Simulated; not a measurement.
InN

Input file:

```
crystal:
  lattice:
    - [0.0, 2.5847841641, 2.5847841641]
    - [2.5847841641, 0.0, 2.5847841641]
    - [2.5847841641, 2.5847841641, 0.0]
  atoms:
    - { symbol: In, position: [0.0, 0.0, 0.0] }
    - { symbol: "N", position: [0.25, 0.25, 0.25] }
basis:
  ecutwfc: 500
kpoints:
  mp_grid: { grid: [14, 14, 14] }
hamiltonian:
  xc: r2scan
scf:
  occupations: { method: gaussian, width: 0.1 }
output:
  forces: true
  stress: true
  eigenvalues: true
  populations: true
  write_density: true
  write_potential: true
  elf: true
  volumetric_format: npy
```

Launched as:

```sh
dft run input.yaml --threads 1 --pin off --max-ram 3584MiB --backend cpu --events-out ev --progress --plain --runs-dir out
```

Below, planes, directions and counts refer to the conventional cell (a = 5.17 Å, b = 5.17 Å, c = 5.17 Å, α = 90.00°, β = 90.00°, γ = 90.00°).

Space group F-43m; a structure from a database of computed crystals, not necessarily the ambient phase; changed on purpose from its base cell (strained and moved within a subgroup); computed pressure about −11 GPa in this cell.

Level of theory: DFT r2SCAN, scalar-relativistic, plane waves, PAW.

**What will maps of the valence pseudo-density and electron localisation function show?**

In–N (2.24 Å): the density is about 0.5 e/Å³ at the midpoint; the ELF peaks at about 0.85 in the valence shell of N, 0.7 Å from its nucleus, and is about 0.25 at the midpoint (no localised pair shows between them).

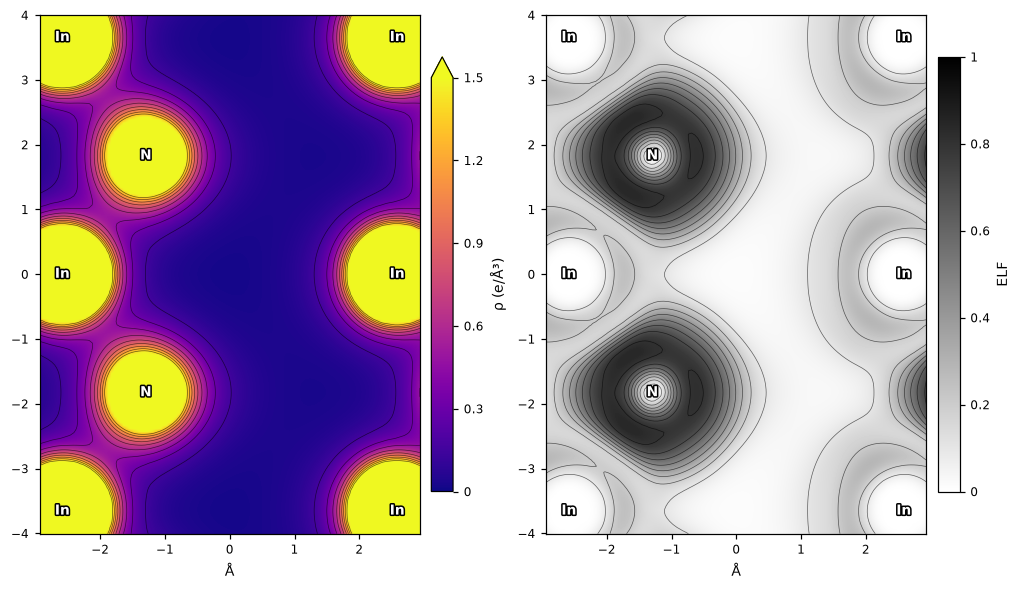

Computed valence pseudo-density and electron localisation function on the (011) plane of the conventional cell, in this order. 

In a PAW calculation such maps are meaningful between the atoms, not at the nuclei.

Time and hardware: the r2SCAN single point behind this (2 atoms in its input) took 14 s of wall time on one thread of Arm Neoverse V2, with a peak memory of 0.44 GiB. The host was shared, so the time is rough. The program was a development build.
